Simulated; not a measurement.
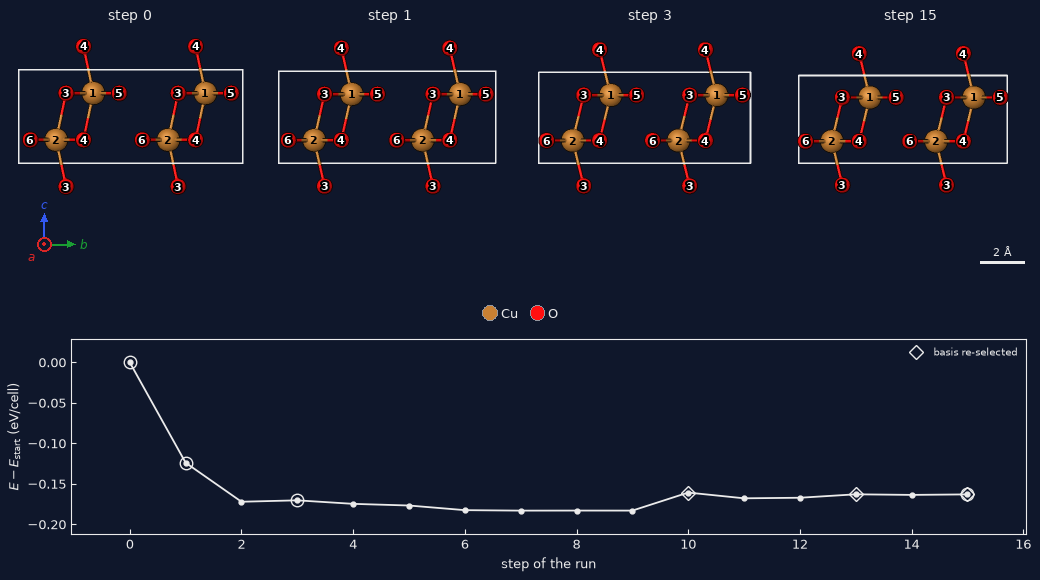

Frames of a relaxation of crystalline CuO2 (set up in Cmcm), marked on the history of the run. The picture is a ball-and-stick view of the conventional cell (2 times the calculation's cell), seen along the a axis. Lengths and directions refer to the drawn axes.

The run lets cell and atoms move.

Computed with Kohn-Sham DFT of a periodic cell, PBEsol, built-in PAW.

Input
```yaml
crystal:
  lattice:
    - [1.412615, -5.210747, 0.0]
    - [1.412615, 5.210747, 0.0]
    - [0.0, 0.0, 4.343424]
  atoms:
    - { symbol: Cu, position: [0.167253, 0.832747, 0.75] }
    - { symbol: Cu, position: [0.832747, 0.167253, 0.25] }
    - { symbol: O, position: [0.78897, 0.21103, 0.75] }
    - { symbol: O, position: [0.21103, 0.78897, 0.25] }
    - { symbol: O, position: [0.551486, 0.448514, 0.75] }
    - { symbol: O, position: [0.448514, 0.551486, 0.25] }
hamiltonian:
  xc: pbesol
  pseudopotentials: { kind: paw }
kpoints:
  mp_grid: { grid: [10, 10, 6] }
scf:
  occupations: { method: fermi_dirac, width: 0.05 }
output:
  forces: true
  stress: true
  eigenvalues: true
  write_density: true
  write_potential: true
  elf: true
  volumetric_format: npy
relax:
  f_tol: 0.01
  max_steps: 40
  cell: { stress_tol: 0.05 }
```

Launched with:
```bash
dft run input.yaml --threads 2 --pin off --max-ram 5632MiB --backend cpu --events-out ev --progress --plain --runs-dir out
```

**What happens along the run?**

The largest moves relative to the cell, 0.18 Å, are those of O5 and O6. O5 goes along +b. By element the largest moves are O 0.18 Å, Cu 0.08 Å. The drawn cell changes as follows: a 2.825 → 2.826 Å (0.0 %), b 10.421 → 9.685 Å (−7.1 %), c 4.343 → 4.079 Å (−6.1 %); the volume changes by −12.7 %. Near-neighbour distances that change, for instance: Cu1–O4 2.219 → 2.096 Å, Cu1–O5 1.858 → 1.871 Å. Among the angles between lasting bonds that change: O4–Cu1–O4 156.3° → 153.2°, Cu2–O3–Cu2 156.3° → 153.2°. The space group stays Cmcm (No. 63). Over 12 accepted moves (15 points after the start) the energy falls by 0.163 eV per cell of the calculation. Largest force component: 0.52 eV/Å at the start, 0.0035 eV/Å at the end. Pressure: −8.72 GPa at the start and 0.00 GPa at the end. The SCF was repeated 3 times at an unchanged geometry on a basis and grid sized afresh for the cell, which shifted the energy by 22.3 meV per cell of the calculation at most. Energy changes below include the shifts from bases selected anew. From step 0 to 1: O atoms move most (0.07 Å), volume −5.6 %, energy −0.124 eV per cell of the calculation. From step 1 to 3: O atoms move most (0.07 Å), volume −4.1 %, energy −46.4 meV per cell of the calculation. From step 3 to 15: O atoms move most (0.05 Å), volume −3.6 %, energy +7.3 meV per cell of the calculation.

| step | E − E(0), meV/atom | largest force component, eV/Å | pressure, GPa | volume, Å³/atom | note |
| --- | --- | --- | --- | --- | --- |
| 0 | 0.00 | 0.5173 | -8.72 | 10.657 |  |
| 1 | -20.64 | 0.2581 | -3.68 | 10.062 |  |
| 2 | -28.67 | 0.2093 | 2.69 | 9.376 |  |
| 3 | -28.38 | 0.0990 | 0.10 | 9.647 |  |
| 4 | -29.10 | 0.0748 | 0.31 | 9.584 |  |
| 5 | -29.44 | 0.0502 | 0.25 | 9.556 |  |
| 6 | -30.40 | 0.0204 | 0.14 | 9.451 |  |
| 7 | -30.49 | 0.0089 | -0.01 | 9.443 |  |
| 8 | -30.48 | 0.0076 | 0.03 | 9.445 |  |
| 9 | -30.49 | 0.0007 | 0.00 | 9.445 |  |
| 10 | -26.78 | 0.0025 | -0.69 | 9.445 | same geometry, new basis |
| 11 | -27.96 | 0.0068 | 0.23 | 9.297 |  |
| 12 | -27.84 | 0.0071 | 0.00 | 9.319 |  |
| 13 | -27.13 | 0.0069 | -0.08 | 9.319 | same geometry, new basis |
| 14 | -27.26 | 0.0034 | 0.00 | 9.302 |  |
| 15 | -27.15 | 0.0035 | 0.00 | 9.302 | same geometry, new basis |
